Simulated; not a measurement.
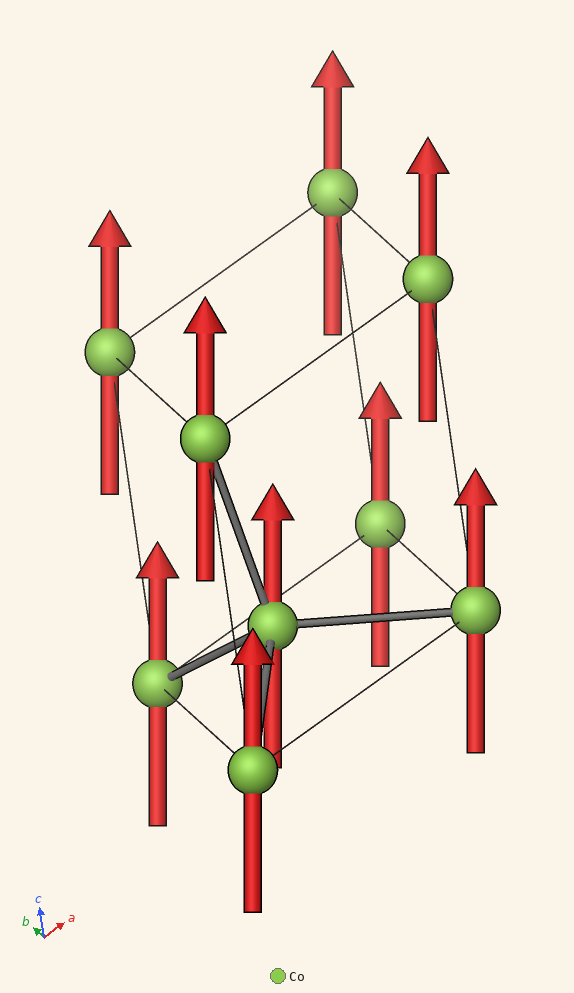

Ball-and-stick drawing of the structure, looking slightly off an axis. Thin lines show the simulation cell, with boundary atoms drawn in all their periodic places. Arrows are the site magnetic moments above 0.25 μB; longer means larger, and red and blue are up and down (without spin-orbit coupling the axis itself is arbitrary).

This is the state reached for Co. Method used: DFT PBEsol, scalar-relativistic, plane waves, PAW. It ran with a cutoff energy of 420 eV, the zone sampled with 14×14×14 points, Gaussian smearing of 0.1 eV, collinear spins.

Q: Read the magnetic state from the picture.

A: Ferromagnetic (within this cell). Site moments: 2 Co +1.7 μB. The net spin moment of the whole cell is 3.4 μB.

The structure comes from a structure listed in the Materials Project, with elements exchanged, so it need not be a known form of the compound. The final geometry of a relaxation with the program, DFT PBEsol, scalar-relativistic, plane waves, PAW is shown.

The PBEsol cell relaxation behind this (2 atoms in its input) needed 37 s on one thread of Arm Neoverse V1, with a peak memory of 0.4 GiB. The host was shared, so the time is rough. The program was a development build.
